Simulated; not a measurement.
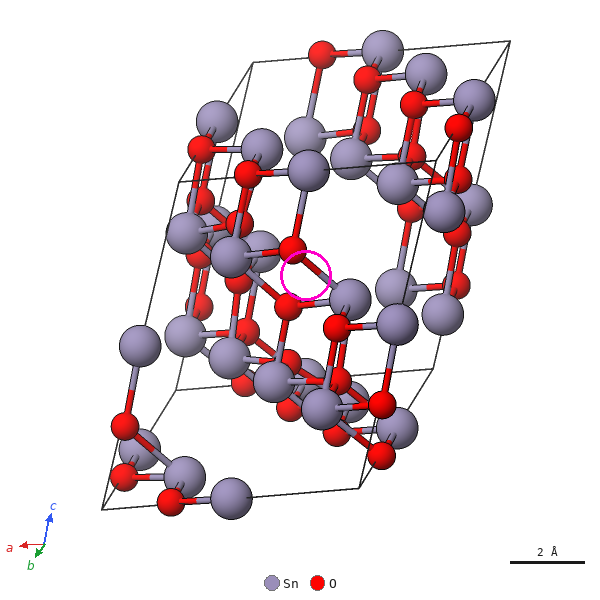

The image is a ball-and-stick drawing of a crystal, viewed from a general direction. One supercell is framed, with atoms on its boundary repeated. The host is SnO, in a cell of 32 sites, and the cell carries a charge of -2. A ring marks the defect's site.

Question: Which defect is modelled here, and what are its neighbours?

Answer: A tin vacancy. Around the empty site lie four O at about 2.5 Å.

Method used: DFT PBE, scalar-relativistic, plane waves, PAW. It ran with a plane-wave cutoff of 420 eV, a 3×3×3 sampling of the Brillouin zone, Gaussian smearing of 0.02 eV, collinear spins.

Question: Does the defect leave unpaired spin?

Answer: No net moment.

The atoms were relaxed in the host's cell with the program, DFT PBE, scalar-relativistic, plane waves, PAW.

The PBE relaxation behind this (31 atoms in its input) needed 7.9 min of wall time on 4 threads of Intel Xeon at 2.5 GHz (Skylake/Cascade Lake), with a peak memory of 2.8 GiB. The machine was shared with other jobs. The program was a development build.
